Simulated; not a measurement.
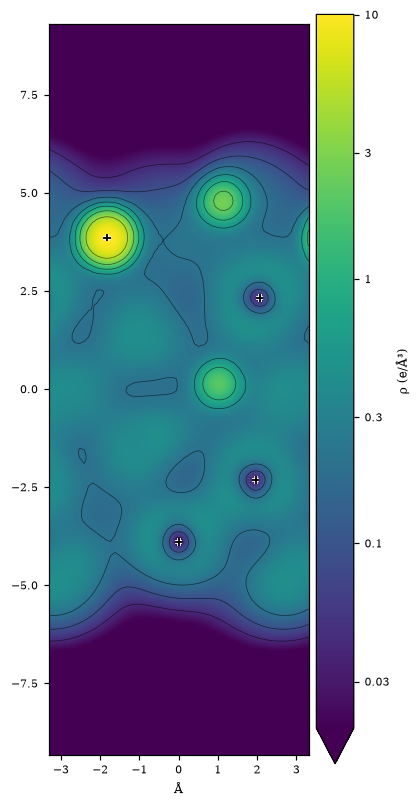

The valence charge density (pseudo) on a plane through atoms (crosses mark nuclei in the plane).

All numbers below come from DFT r2SCAN, scalar-relativistic, plane waves, PAW.

Candidates:
A. TiSi₂ (slab), a = 4.76 Å, b = 4.88 Å, c = 25.23 Å, α = 90.00°, β = 90.00°, γ = 75.77°. Not relaxed (largest force 0.9 eV/Å); computed without spin polarisation.
B. InGaAs₂, a = 4.23 Å, b = 4.23 Å, c = 5.96 Å, α = 90.00°, β = 90.00°, γ = 90.00°. Space group Pm; a cell that goes back to a database of computed crystals (as listed there, or changed since), not necessarily the ambient phase; computed pressure about −2 GPa in this cell.
C. Hf₂Si, a = 6.56 Å, b = 6.56 Å, c = 5.17 Å, α = 90.00°, β = 90.00°, γ = 90.00°. Space group I4/mcm; a cell that goes back to a database of computed crystals (as listed there, or changed since), not necessarily the ambient phase.

**Which candidate gave the map?**

Candidate A: TiSi₂ on the (110) plane of the calculation cell, a cut from vacuum to vacuum, which holds Si and Ti. Si–Si (2.52 Å): ρ at the midpoint is about 0.4 e/Å³.

Wall-clock times: r2SCAN single point (2 runs, 4 to 18 atoms), 51 to 73 s each on 2 threads; r2SCAN cell relaxation (6 atoms), 12 min on one thread. They ran on various AMD EPYC and Intel Xeon processors. This isn't a like-for-like benchmark. The hosts were shared with other jobs. The program was a development build.
